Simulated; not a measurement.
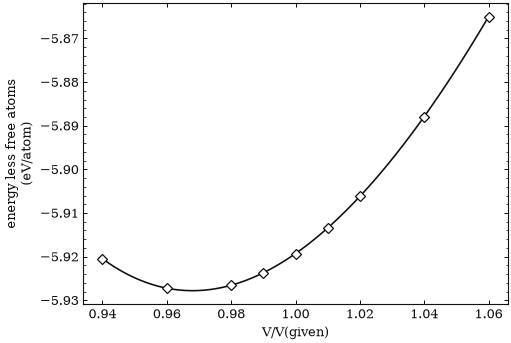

The figure shows the energy less free atoms against V/V(given) for TiAu, space group Pm-3m (No. 221).

Cell as given: a = 3.254 Å, b = 3.254 Å, c = 3.254 Å, α = 90.00°, β = 90.00°, γ = 90.00°; 2 atoms.

Method: periodic Kohn-Sham DFT of a crystal at fixed atoms, scaled to the stated factor times the given cell, energy less spherical unpolarised free atoms. Level: PBEsol, no spin-orbit coupling.

method all-electron LAPW; relativity scalar; k mesh 10×10×10; occupations Fermi–Dirac; smearing width 0.08 eV; basis error target 1 (meV/atom); nucleus Gaussian.

V(given) is 17.23 Å³/atom.

Question: Give the fitted equation-of-state parameters.

Answer: A third-order Birch–Murnaghan fit gives V0 = 16.68 Å³/atom, B0 = 159 GPa and B′ = 4.8.

Keep in mind: no spin-orbit coupling on heavy atoms.

Time and hardware: 9 timed runs behind this (inputs of 2 atoms) took 23 to 31 s of wall time each (median 25 s), on one thread of Arm Neoverse V2. The hosts were shared with other jobs. The program was a development build.
